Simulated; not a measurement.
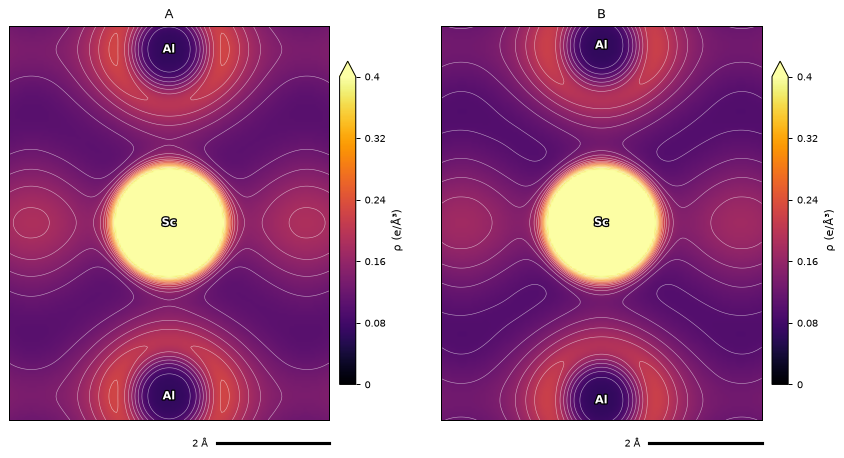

Sc$_{2}$Al. The valence electron density of two cells that differ in size, on the (100) plane of each (indices in the axes of the calculation cell), at one length scale and on one colour scale: B has 22.6 Å³ an atom and A 21.3.

Level of theory: DFT PBE, scalar-relativistic, plane waves, PAW.

The density is the valence pseudo-density of a PAW calculation; it isn't the true density close to the nuclei.

> What changes from the larger cell to the smaller?

From the larger cell to the smaller, one Sc–Al contact goes from 3.15 to 3.08 Å, and the density at its midpoint from 0.13 to 0.14 e/Å³; the pressure goes from −3.7 to 0.0 GPa.

Timing: of two timed runs behind this, the shorter needed 68 s of wall time and the longer 70 s, on one thread of Intel Xeon 6975P-C (Granite Rapids) or Intel Xeon Platinum 8259CL (Skylake/Cascade Lake). Shared hosts; development build.
